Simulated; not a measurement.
**Geometry relaxation of EuAl17N18 (charge −1) (part 3 of 3)**

Continued. System: EuAl17N18 (defect cell, 36 atoms in the cell, total charge −1). Method: DFT PBE+U, scalar-relativistic, plane waves, PAW, Ueff = 6 eV on Eu f, spin-polarised; cutoff 420 eV, 2×2×2 k-mesh, Gaussian smearing of 0.02 eV, collinear spins. The structure derives from a Materials Project entry. It belongs to a series of runs on one base structure; here: Eu_Al, charge -1, atoms relaxed at the host's cell.

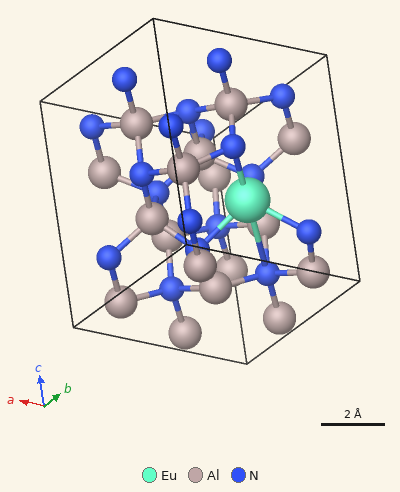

The geometry at step 5 of the log (ball-and-stick view of the cell of the calculation, seen at an oblique angle).

**Trajectory as extended XYZ, continued**
```
36
Lattice="-4.6953 2.7108 5.0180 0.0000 -5.4217 5.0180 4.6953 2.7108 5.0180" Properties=species:S:1:pos:R:3:forces:R:3 step=3 energy=-24851.47522
Eu    0.0000   -1.8072    7.5712    0.0000   0.0000  -0.0012
Al   -1.6006    0.9038    7.5153   -0.0109   0.0136  -0.0106
Al    3.1481   -1.7765    7.5153    0.0173   0.0027  -0.0106
Al    1.5475    0.8727    2.4973    0.0063  -0.0163  -0.0106
Al    1.6006    0.9038    7.5153    0.0109   0.0136  -0.0106
Al   -3.1481   -1.7765    7.5153   -0.0173   0.0027  -0.0106
Al    0.0000    3.6144    7.4545    0.0000   0.0000  -0.1970
Al    0.0000   -1.8072    2.4782    0.0000   0.0000   0.0477
Al   -1.5475    0.8727    2.4973   -0.0063  -0.0163  -0.0106
Al   -1.5909   -0.8887   10.1268   -0.0044   0.0025   0.0150
Al    1.6042   -0.8811    4.9598    0.0012   0.0007   0.0554
Al    1.5909   -0.8887   10.1268    0.0044   0.0025   0.0150
Al    0.0000    1.7775    5.1087    0.0000  -0.0051   0.0150
Al    0.0000    1.8001   10.0196    0.0000   0.0499  -0.0134
Al    0.0000   -3.6596    4.9598    0.0000  -0.0014   0.0554
Al    3.1240    1.8108    5.0016    0.0432  -0.0249  -0.0134
Al   -1.6042   -0.8811    4.9598   -0.0012   0.0007   0.0554
Al   -3.1240    1.8108    5.0016   -0.0432  -0.0249  -0.0134
N     0.0000   -1.8072    9.8924    0.0000   0.0000   0.0902
N    -1.5520    0.8751    9.4127    0.0111  -0.0474  -0.0203
N     3.0990   -1.8043    9.4127   -0.0466   0.0141  -0.0203
N     1.5470    0.9292    4.3947   -0.0355   0.0333  -0.0203
N     1.5520    0.8751    9.4127   -0.0111  -0.0474  -0.0203
N    -3.0990   -1.8043    9.4127    0.0466   0.0141  -0.0203
N     0.0000    3.6144    9.4140    0.0000   0.0000   0.1250
N     0.0000   -1.8072    4.4209    0.0000   0.0000  -0.0037
N    -1.5470    0.9292    4.3947    0.0355   0.0333  -0.0203
N    -1.8359   -0.7472    6.7722    0.0485  -0.0280  -0.0270
N    -3.1246    1.8104    6.9244    0.0051   0.0029  -0.0201
N     1.8359   -0.7472    6.7722   -0.0485  -0.0280  -0.0270
N     0.0000   -3.9272    6.7722    0.0000   0.0560  -0.0270
N     0.0000    1.7550    6.9995    0.0000  -0.0450   0.0315
N     0.0000    1.8008   11.9424    0.0000  -0.0059  -0.0201
N    -1.6104   -0.8775   12.0175   -0.0390   0.0225   0.0315
N     3.1246    1.8104    6.9244   -0.0051   0.0029  -0.0201
N     1.6104   -0.8775   12.0175    0.0390   0.0225   0.0315
36
Lattice="-4.6953 2.7108 5.0180 0.0000 -5.4217 5.0180 4.6953 2.7108 5.0180" Properties=species:S:1:pos:R:3:forces:R:3 step=4 energy=-24851.48073
Eu    0.0000   -1.8072    7.5840    0.0000   0.0000  -0.0067
Al   -1.6021    0.9016    7.5138   -0.0094   0.0441   0.0090
Al    3.1470   -1.7742    7.5138    0.0428  -0.0139   0.0090
Al    1.5449    0.8726    2.4958    0.0335  -0.0301   0.0090
Al    1.6021    0.9016    7.5138    0.0094   0.0441   0.0090
Al   -3.1470   -1.7742    7.5138   -0.0428  -0.0139   0.0090
Al    0.0000    3.6144    7.4415    0.0000   0.0000  -0.1228
Al    0.0000   -1.8072    2.4790    0.0000   0.0000   0.0175
Al   -1.5449    0.8726    2.4958   -0.0335  -0.0301   0.0090
Al   -1.5915   -0.8883   10.1308   -0.0465   0.0269   0.0104
Al    1.6038   -0.8813    4.9613   -0.0063  -0.0037  -0.0030
Al    1.5915   -0.8883   10.1308    0.0465   0.0269   0.0104
Al    0.0000    1.7767    5.1128    0.0000  -0.0537   0.0104
Al    0.0000    1.8013   10.0160    0.0000   0.0334  -0.0267
Al    0.0000   -3.6591    4.9613    0.0000   0.0073  -0.0030
Al    3.1251    1.8102    4.9980    0.0289  -0.0167  -0.0267
Al   -1.6038   -0.8813    4.9613    0.0063  -0.0037  -0.0030
Al   -3.1251    1.8102    4.9980   -0.0289  -0.0167  -0.0267
N     0.0000   -1.8072    9.9113    0.0000   0.0000   0.0422
N    -1.5522    0.8727    9.4112   -0.0001  -0.0194  -0.0003
N     3.0969   -1.8029    9.4112   -0.0168   0.0098  -0.0003
N     1.5448    0.9303    4.3931   -0.0169   0.0096  -0.0003
N     1.5522    0.8727    9.4112    0.0001  -0.0194  -0.0003
N    -3.0969   -1.8029    9.4112    0.0168   0.0098  -0.0003
N     0.0000    3.6144    9.4114    0.0000   0.0000   0.0687
N     0.0000   -1.8072    4.4206    0.0000   0.0000  -0.0107
N    -1.5448    0.9303    4.3931    0.0169   0.0096  -0.0003
N    -1.8324   -0.7493    6.7714    0.0437  -0.0252  -0.0050
N    -3.1251    1.8101    6.9210    0.0068   0.0039  -0.0005
N     1.8324   -0.7493    6.7714   -0.0437  -0.0252  -0.0050
N     0.0000   -3.9231    6.7714    0.0000   0.0505  -0.0050
N     0.0000    1.7502    7.0024    0.0000  -0.0209   0.0113
N     0.0000    1.8014   11.9391    0.0000  -0.0079  -0.0005
N    -1.6145   -0.8751   12.0204   -0.0181   0.0105   0.0113
N     3.1251    1.8101    6.9210   -0.0068   0.0039  -0.0005
N     1.6145   -0.8751   12.0204    0.0181   0.0105   0.0113
36
Lattice="-4.6953 2.7108 5.0180 0.0000 -5.4217 5.0180 4.6953 2.7108 5.0180" Properties=species:S:1:pos:R:3:forces:R:3 step=5 energy=-24851.48554
Eu    0.0000   -1.8072    7.6120    0.0000   0.0000  -0.0332
Al   -1.6052    0.9015    7.5133    0.0028  -0.0010  -0.0008
Al    3.1484   -1.7714    7.5133   -0.0022  -0.0019  -0.0008
Al    1.5432    0.8700    2.4953    0.0006   0.0029  -0.0008
Al    1.6052    0.9015    7.5133   -0.0028  -0.0010  -0.0008
Al   -3.1484   -1.7714    7.5133    0.0022  -0.0019  -0.0008
Al    0.0000    3.6144    7.4103    0.0000   0.0000  -0.0073
Al    0.0000   -1.8072    2.4752    0.0000   0.0000  -0.0192
Al   -1.5432    0.8700    2.4953   -0.0006   0.0029  -0.0008
Al   -1.5980   -0.8846   10.1377   -0.0286   0.0165  -0.0025
Al    1.6005   -0.8832    4.9631   -0.0056  -0.0033   0.0051
Al    1.5980   -0.8846   10.1377    0.0286   0.0165  -0.0025
Al    0.0000    1.7692    5.1197    0.0000  -0.0330  -0.0025
Al    0.0000    1.8044   10.0059    0.0000   0.0157  -0.0026
Al    0.0000   -3.6554    4.9631    0.0000   0.0065   0.0051
Al    3.1278    1.8086    4.9878    0.0136  -0.0078  -0.0026
Al   -1.6005   -0.8832    4.9631    0.0056  -0.0033   0.0051
Al   -3.1278    1.8086    4.9878   -0.0136  -0.0078  -0.0026
N     0.0000   -1.8072    9.9466    0.0000   0.0000   0.0205
N    -1.5547    0.8717    9.4108    0.0022  -0.0051   0.0006
N     3.0973   -1.8003    9.4108   -0.0055   0.0006   0.0006
N     1.5427    0.9286    4.3927   -0.0033   0.0045   0.0006
N     1.5547    0.8717    9.4108   -0.0022  -0.0051   0.0006
N    -3.0973   -1.8003    9.4108    0.0055   0.0006   0.0006
N     0.0000    3.6144    9.4002    0.0000   0.0000   0.0277
N     0.0000   -1.8072    4.4128    0.0000   0.0000   0.0241
N    -1.5427    0.9286    4.3927    0.0033   0.0045   0.0006
N    -1.8240   -0.7541    6.7737    0.0010  -0.0006   0.0024
N    -3.1257    1.8098    6.9140    0.0027   0.0016   0.0038
N     1.8240   -0.7541    6.7737   -0.0010  -0.0006   0.0024
N     0.0000   -3.9134    6.7737    0.0000   0.0012   0.0024
N     0.0000    1.7424    7.0072    0.0000  -0.0073  -0.0100
N     0.0000    1.8021   11.9320    0.0000  -0.0031   0.0038
N    -1.6212   -0.8712   12.0252   -0.0063   0.0036  -0.0100
N     3.1257    1.8098    6.9140   -0.0027   0.0016   0.0038
N     1.6212   -0.8712   12.0252    0.0063   0.0036  -0.0100
36
Lattice="-4.6953 2.7108 5.0180 0.0000 -5.4217 5.0180 4.6953 2.7108 5.0180" Properties=species:S:1:pos:R:3:forces:R:3 step=6 energy=-24851.48575
Eu    0.0000   -1.8072    7.6129    0.0000   0.0000  -0.0237
Al   -1.6051    0.9016    7.5133    0.0019  -0.0012   0.0007
Al    3.1485   -1.7716    7.5133   -0.0020  -0.0010   0.0007
Al    1.5434    0.8700    2.4953   -0.0001   0.0022   0.0007
Al    1.6051    0.9016    7.5133   -0.0019  -0.0012   0.0007
Al   -3.1485   -1.7716    7.5133    0.0020  -0.0010   0.0007
Al    0.0000    3.6144    7.4060    0.0000   0.0000   0.0020
Al    0.0000   -1.8072    2.4752    0.0000   0.0000  -0.0069
Al   -1.5434    0.8700    2.4953    0.0001   0.0022   0.0007
Al   -1.5994   -0.8838   10.1368   -0.0046   0.0026   0.0045
Al    1.6004   -0.8832    4.9637   -0.0006  -0.0003   0.0003
Al    1.5994   -0.8838   10.1368    0.0046   0.0026   0.0045
Al    0.0000    1.7676    5.1188    0.0000  -0.0053   0.0045
Al    0.0000    1.8053   10.0059    0.0000   0.0020  -0.0008
Al    0.0000   -3.6552    4.9637    0.0000   0.0007   0.0003
Al    3.1285    1.8082    4.9879    0.0017  -0.0010  -0.0008
Al   -1.6004   -0.8832    4.9637    0.0006  -0.0003   0.0003
Al   -3.1285    1.8082    4.9879   -0.0017  -0.0010  -0.0008
N     0.0000   -1.8072    9.9492    0.0000   0.0000   0.0086
N    -1.5546    0.8720    9.4108   -0.0007   0.0011  -0.0024
N     3.0976   -1.8005    9.4108    0.0013   0.0000  -0.0024
N     1.5430    0.9285    4.3928    0.0006  -0.0011  -0.0024
N     1.5546    0.8720    9.4108    0.0007   0.0011  -0.0024
N    -3.0976   -1.8005    9.4108   -0.0013   0.0000  -0.0024
N     0.0000    3.6144    9.4006    0.0000   0.0000  -0.0012
N     0.0000   -1.8072    4.4146    0.0000   0.0000   0.0024
N    -1.5430    0.9285    4.3928   -0.0006  -0.0011  -0.0024
N    -1.8240   -0.7542    6.7742    0.0017  -0.0010   0.0040
N    -3.1256    1.8099    6.9143   -0.0013  -0.0007   0.0006
N     1.8240   -0.7542    6.7742   -0.0017  -0.0010   0.0040
N     0.0000   -3.9134    6.7742    0.0000   0.0019   0.0040
N     0.0000    1.7415    7.0062    0.0000  -0.0040   0.0010
N     0.0000    1.8020   11.9323    0.0000   0.0015   0.0006
N    -1.6220   -0.8708   12.0242   -0.0035   0.0020   0.0010
N     3.1256    1.8099    6.9143    0.0013  -0.0007   0.0006
N     1.6220   -0.8708   12.0242    0.0035   0.0020   0.0010
```

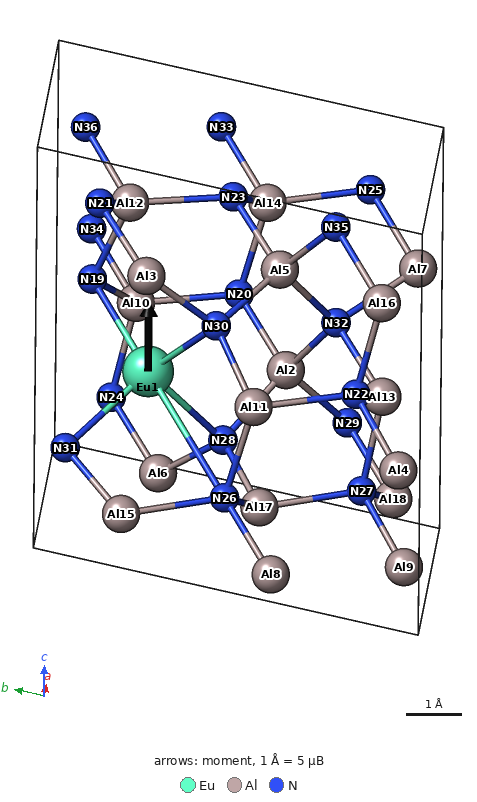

Magnetic moments of the sites as black arrows (ball-and-stick view of the cell of the calculation, seen at an oblique angle; atoms are numbered from 1 in the order of the input); small moments hardly show. The run is collinear, so the axis drawn is arbitrary. Site moments: Eu1 (6.53 μB). They are counted near the atoms and needn't add up to the moment of the cell.

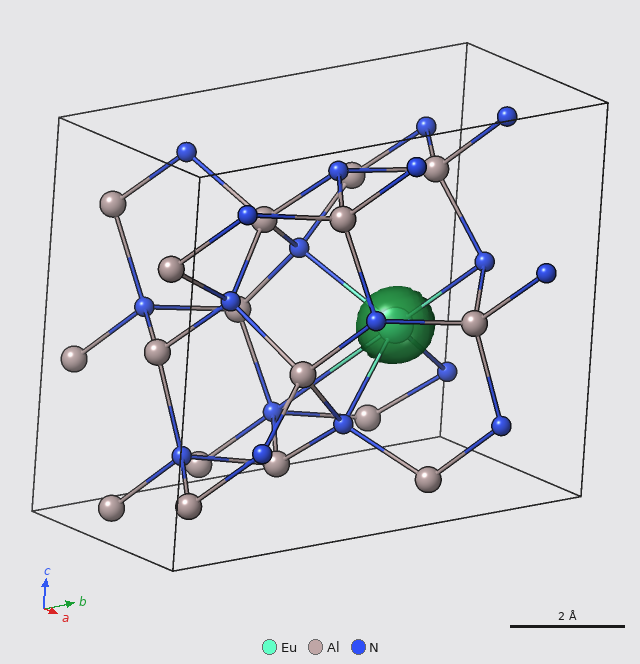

Isosurfaces of the magnetisation density (up minus down) at +1 (green) and −1 e/Å³ (red), seen slightly off an axis. Sticks mark near contacts. The outline is the calculation cell. The spin density sits on Eu: +6.5 μB in one cell of 36 atoms. The cell of the calculation (36 atoms) carries 7.0 μB net. Only one sign reaches the isovalue. Core electrons are frozen (PAW), so the fields are smoothed inside the atomic spheres.

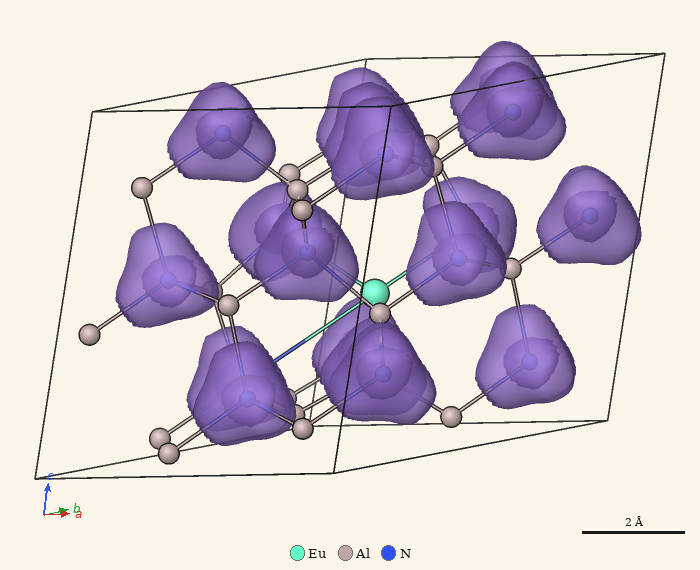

Isosurface of the electron localisation function at 0.75 (purple), seen at an oblique angle. Core shells and regions of very low density are left out. Sticks mark near contacts. The outline is the calculation cell. Values along the shortest contacts: Al–N (1.83 Å): the ELF is about 0.85 at the midpoint. Eu–N (2.27 Å): the ELF peaks at about 0.80 in the valence shell of N, 0.6 Å from its nucleus, and drops to about 0.20 between the two atoms.

The run was set up as follows.

**The input**
```yaml
crystal:
  lattice:
    - [-4.6953054943, 2.7108358911, 5.0180193555]
    - [0.0, -5.4216717821, 5.0180193555]
    - [4.6953054943, 2.7108358911, 5.0180193555]
  atoms:
    - { symbol: Eu, position: [0.3894789301, 0.7228122634, 0.3894789301], spin: 7.0 }
    - { symbol: Al, position: [0.7268930301, 0.3859746253, 0.3852497636] }
    - { symbol: Al, position: [0.052641292, 0.7185830969, 0.7268930301] }
    - { symbol: Al, position: [0.052641292, 0.0602263634, 0.3852497636] }
    - { symbol: Al, position: [0.3852497636, 0.3859746253, 0.7268930301] }
    - { symbol: Al, position: [0.7268930301, 0.7185830969, 0.052641292] }
    - { symbol: Al, position: [0.7196272915, 0.0529606248, 0.7196272915] }
    - { symbol: Al, position: [0.0549523721, 0.3882857054, 0.0549523721] }
    - { symbol: Al, position: [0.3852497636, 0.0602263634, 0.052641292] }
    - { symbol: Al, position: [0.787483164, 0.7810730878, 0.4477397544] }
    - { symbol: Al, position: [0.1039800451, 0.4373133784, 0.4467448743] }
    - { symbol: Al, position: [0.4477397544, 0.7810730878, 0.787483164] }
    - { symbol: Al, position: [0.4477397544, 0.1208164974, 0.4477397544] }
    - { symbol: Al, position: [0.7765959032, 0.4434748105, 0.7765959032] }
    - { symbol: Al, position: [0.1039800451, 0.7800782076, 0.1039800451] }
    - { symbol: Al, position: [0.1101414772, 0.1099292365, 0.7765959032] }
    - { symbol: Al, position: [0.4467448743, 0.4373133784, 0.1039800451] }
    - { symbol: Al, position: [0.7765959032, 0.1099292365, 0.1101414772] }
    - { symbol: "N", position: [0.5380926558, 0.8714259892, 0.5380926558] }
    - { symbol: "N", position: [0.8445432517, 0.5174367476, 0.5142745117] }
    - { symbol: "N", position: [0.1841034143, 0.847607845, 0.8445432517] }
    - { symbol: "N", position: [0.1841034143, 0.1778765851, 0.5142745117] }
    - { symbol: "N", position: [0.5142745117, 0.5174367476, 0.8445432517] }
    - { symbol: "N", position: [0.8445432517, 0.847607845, 0.1841034143] }
    - { symbol: "N", position: [0.8483237348, 0.1816570681, 0.8483237348] }
    - { symbol: "N", position: [0.1849899278, 0.5183232611, 0.1849899278] }
    - { symbol: "N", position: [0.5142745117, 0.1778765851, 0.1841034143] }
    - { symbol: "N", position: [0.5944015222, 0.5474568902, 0.2141235569] }
    - { symbol: "N", position: [0.9046902827, 0.2380236161, 0.2371227598] }
    - { symbol: "N", position: [0.2141235569, 0.5474568902, 0.5944015222] }
    - { symbol: "N", position: [0.2141235569, 0.9277348555, 0.2141235569] }
    - { symbol: "N", position: [0.5726681046, 0.2469688033, 0.5726681046] }
    - { symbol: "N", position: [0.9046902827, 0.5704560931, 0.9046902827] }
    - { symbol: "N", position: [0.91363547, 0.9060014379, 0.5726681046] }
    - { symbol: "N", position: [0.2371227598, 0.2380236161, 0.9046902827] }
    - { symbol: "N", position: [0.5726681046, 0.9060014379, 0.91363547] }
  host:
    lattice:
      - [3.1302036629, 0.0, 0.0]
      - [-1.5651018314, 2.7108358911, 0.0]
      - [0.0, 0.0, 5.0180193555]
    atoms:
      - { symbol: Al, position: [0.6666666667, 0.3333333333, 0.4992349453] }
      - { symbol: Al, position: [0.3333333333, 0.6666666667, 0.9992349453] }
      - { symbol: "N", position: [0.6666666667, 0.3333333333, 0.8807650547] }
      - { symbol: "N", position: [0.3333333333, 0.6666666667, 0.3807650547] }
total_charge: -1
basis:
  ecutwfc: 420
  xc_grid: 2
kpoints:
  mp_grid: { grid: [2, 2, 2], shift: [0.5, 0.5, 0.5] }
hamiltonian:
  xc: pbe
  hubbard: { sites: [{ species: Eu, l: f, u_eff: 6.0 }] }
scf:
  occupations: { method: gaussian, width: 0.02 }
  lower_state_search: "off"
output:
  forces: true
  stress: false
  eigenvalues: true
  populations: true
  hubbard: { sites: [{ species: Eu, l: f }] }
  charged_corrections:
    defect_position: [0.38863387, 0.7219672, 0.38863387]
    epsilon: [[8.2877, 0.0, 0.0], [0.0, 8.2877, 0.0], [0.0, 0.0, 9.8361]]
  write_density: true
  write_potential: true
  elf: true
  volumetric_format: npy
magnetization:
  spin_polarized: true
relax:
  adjacent_minimum: "off"
  f_tol: 0.03
  max_steps: 40
```

Launch command:
```bash
dft run input.yaml --threads 8 --pin off --max-ram 16384MiB --backend cpu --events-out ev --progress --plain --runs-dir out
```

**Results in brief**

| quantity | value |
| --- | --- |
| outcome | converged |
| electrons treated | 159 |
| free energy | −24851.4857 eV |
| Fermi energy | 11.043 eV |
| gap on the k-point mesh | 3.16 eV |
| net moment of the cell | 7.00 μB |
| integrated absolute moment | 7.22 μB |
| final volume | 383.22 Å³ |
| largest force (length of the vector) at the end | 0.024 eV/Å |
| hardware | 8 threads of Intel Xeon @ 2.50GHz (Skylake/Cascade Lake), 189 GiB of memory available, shared host |
| wall time | 69 s (CPU time 7.1 min) |
| peak memory | 1.3 GiB |

**Remarks**

The electronic state found may not be the lowest one. The cell is charged and computed with a neutralising background, so its energy and pressure depend on the cell and aren't those of a real crystal. DFT+U on an f shell has many self-consistent states, and spin–orbit coupling is left out here.
